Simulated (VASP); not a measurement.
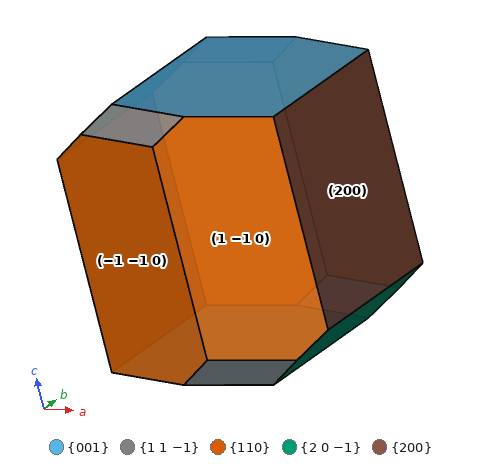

Ni3Sn4, space group C2/m (No. 12), a = 12.214 Å, b = 4.060 Å, c = 5.219 Å, α = 90.00°, β = 105.00°, γ = 90.00°. BFDH (Bravais–Friedel–Donnay–Harker) growth shape, computed from the cell and space group alone: each face lies at a distance from the centre proportional to 1/d(hkl), with d taken for the first order that the space group does not extinguish. It ignores bonding, solvent and kinetics. Origin: an entry of the Crystallography Open Database, as set up for an electronic-structure calculation. Forms under 0.4 % of the area are left out.

**Why is the form written {200} rather than {100}?**

The reflection 100 is extinguished by the lattice centring of C2/m: equivalent layers repeat every d/2 = 5.899 Å, and the rule uses that shorter spacing.

**List the forms with their spacings and shares.**

```
    form  faces  d (Å)  share of area (%)
   {200}      2  5.899               30.9
   {110}      4  3.839               28.0
   {001}      2  5.041               25.9
{2 0 -1}      2  4.442               12.1
{1 1 -1}      4  3.186                3.0
```

The PBE single point behind this (7 atoms in its input) took 26 min of wall time on one MPI rank of Intel Xeon Platinum 8375C (Ice Lake). The command was `mpirun -np 1 vasp_std > vasp.out`. The host was shared, so the time is rough.
